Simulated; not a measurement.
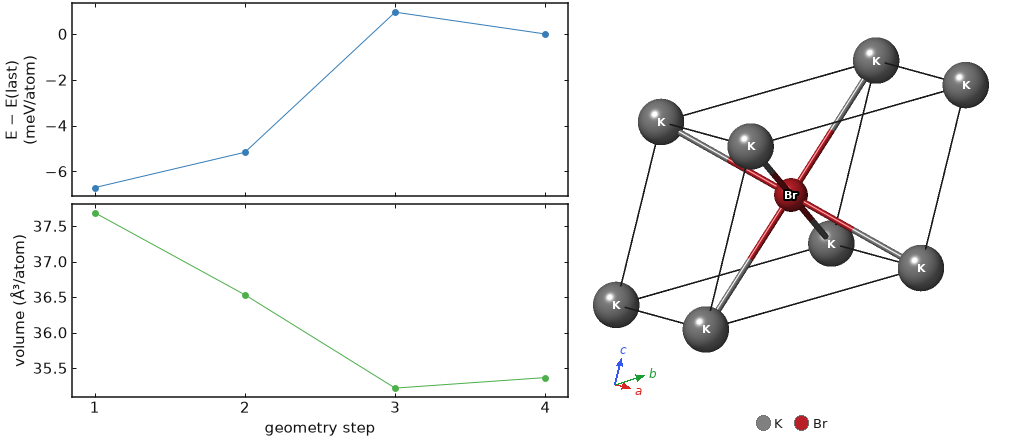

Beside the plot: the structure at the start.

History of a geometry optimisation. KBr (Fm-3m, 2 atoms in the cell); DFT PBE, scalar-relativistic, plane waves, PAW; cutoff 420 eV, 6×6×6 k-mesh, fixed occupations. Atoms and cell relax. A closing SCF on a freshly chosen basis isn't drawn.

The optimisation met its thresholds at geometry 4, counting the start as the first. The energy of the last step lies about 6.7 meV/atom above the first, with a rise at steps 2 and 3. The target is 1 GPa, so the enthalpy and not the energy is minimised. All forces vanish by symmetry, so only the cell moves. The volume shrinks from 37.7 to 35.4 Å³ per atom (−6 %).

Run time: the PBE cell relaxation behind this (2 atoms in its input) took 9.4 s of wall time on one thread (processor not recorded). The program was a development build.
